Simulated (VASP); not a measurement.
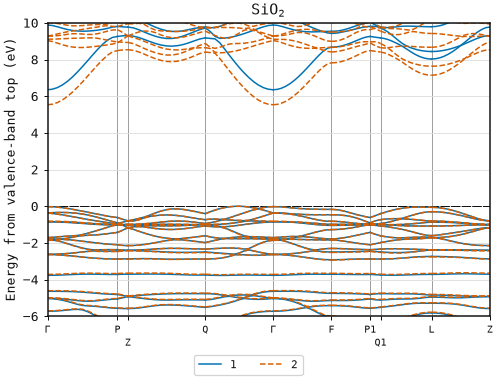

Band structures of SiO$_{2}$, space group R32 (No. 155), 9 atoms in the primitive cell (a = 7.951 Å, c = 7.850 Å (hexagonal axes)), by two methods on the same cell. Each is counted from its own valence-band top.

### Which curve is which? The methods: LDA, r2SCAN.

1 is r2SCAN; 2 is LDA. r2SCAN gives a gap of 6.35 eV along the path and LDA gives a gap of 5.54 eV along the path.

Settings. r2SCAN: VASP PAW PBE potentials, release 64 (Si, O), no spin polarisation, no spin-orbit coupling, 6×6×6 k mesh, 520 eV cutoff, Gaussian smearing of 0.02 eV (VASP). LDA: VASP PAW LDA potentials, release 64 (Si, O), no spin polarisation, no spin-orbit coupling, 6×6×6 k mesh, 520 eV cutoff, Gaussian smearing of 0.02 eV (VASP 6.6.1).

In reduced coordinates of the cell that was run, P is (0.442, −0.558, 0.442), Z is (0.5, −0.5, 0.5), Q is (0.383, 0.383, 0.383), F is (0.5, −0.5, 0), P1 is (0.558, −0.442, −0.442), Q1 is (0.617, −0.383, −0.383) and L is (0.5, 0, 0). LDA, GGA and most meta-GGA functionals understate gaps. The usual form of SiO2 is α-quartz. r2SCAN: the PAW data sets were made with another functional.

Wall time of the runs with 9 atoms in the input: LDA band structure, 3 min; r2SCAN band structure, 7.7 min. They ran on 2 MPI ranks of Intel Xeon 6975P-C (Granite Rapids). Launch command: `mpirun -np 2 vasp_std > vasp.out`. This isn't a like-for-like benchmark. The hosts were shared with other jobs, which can slow a run.
